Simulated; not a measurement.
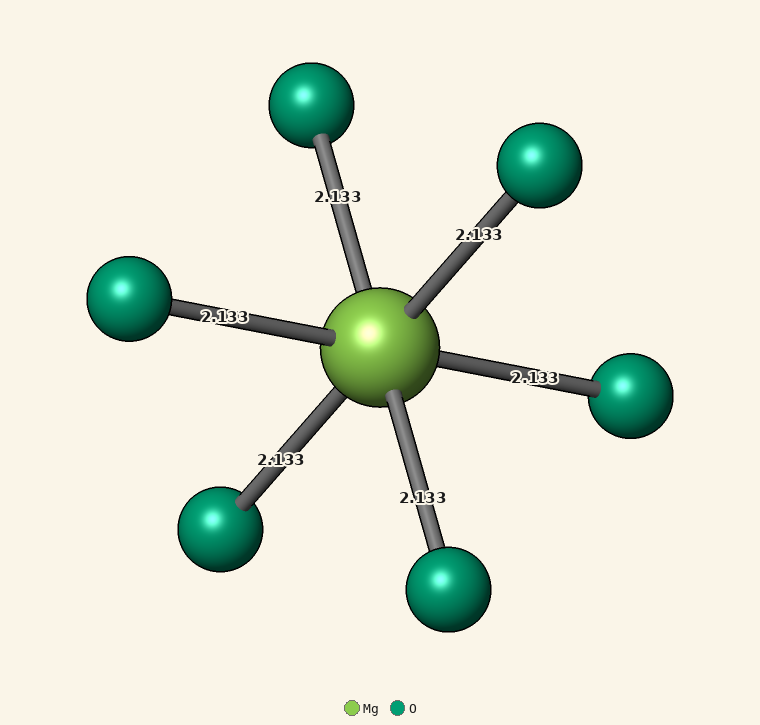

The surroundings of site Mg2 (at 0.667, 0.333, 0.833) in Mg3ZnO4 (R-3m), with bond lengths in Å.

The cell is taken from coordinates from a relaxation with DFT PBE, scalar-relativistic, plane waves, PAW.

```
CELL_PARAMETERS angstrom
3.02439 0.00000 0.00000
-1.51219 2.61920 0.00000
0.00000 0.00000 29.56442
ATOMIC_POSITIONS crystal
Mg 0.00000 0.00000 0.75036
Mg 0.66667 0.33333 0.83333
Mg 0.33333 0.66667 0.91631
Zn 0.00000 0.00000 0.00000
O 0.00000 0.00000 0.87479
O 0.66667 0.33333 0.95679
O 0.66667 0.33333 0.70988
O 0.33333 0.66667 0.79188
Mg 0.66667 0.33333 0.08369
Mg 0.33333 0.66667 0.16667
Mg 0.00000 0.00000 0.24964
Zn 0.66667 0.33333 0.33333
O 0.66667 0.33333 0.20812
O 0.33333 0.66667 0.29012
O 0.33333 0.66667 0.04321
O 0.00000 0.00000 0.12521
Mg 0.33333 0.66667 0.41703
Mg 0.00000 0.00000 0.50000
Mg 0.66667 0.33333 0.58297
Zn 0.33333 0.66667 0.66667
O 0.33333 0.66667 0.54145
O 0.00000 0.00000 0.62345
O 0.00000 0.00000 0.37655
O 0.66667 0.33333 0.45855
```

Bond valence s = exp((R0 − d)/b), R0 fitted to published crystal structures with b = 0.37 Å; R0 in Å: Mg2+–O 1.677.

> Calculate the bond-valence sum of Mg2 from the bonds drawn.

6 × 0.292 = 1.75 v.u., against a formal valence of 2: underbonded (bonds long for this ion) by 0.25.

Further R0 (Å): Zn2+–O 1.689.

> And over the whole structure?

```csv
site,"x, y, z",formal valence,bond-valence sum,difference
Mg1,"0.000, 0.000, 0.750",+2,1.82,-0.18
Mg2,"0.667, 0.333, 0.833",+2,1.79,-0.21
Zn1,"0.000, 0.000, 0.000",+2,1.70,-0.30
O1,"0.000, 0.000, 0.875",−2,1.79,-0.21
O2,"0.667, 0.333, 0.957",−2,1.78,-0.22
```

These sums include all anions within 5 Å. The global instability index (root mean square of the differences over all atoms) is 0.22 v.u.: above 0.2, which by the usual rule of thumb marks a strained structure, or a parameter that doesn't suit the bond. Cells relaxed with PBE tend to have slightly long bonds, which would lower such sums; a cell held at other lengths needn't follow.

The PBE cell relaxation behind this (8 atoms in its input) needed 42 s of wall time on 2 threads of Intel Xeon 6975P-C (Granite Rapids), with a peak memory of 0.77 GiB. Launch command: `dft run input.yaml --threads 2 --pin off --max-ram 5120MiB --backend cpu --events-out ev --progress --plain --runs-dir out`. The host was shared with other jobs. The program was a development build.
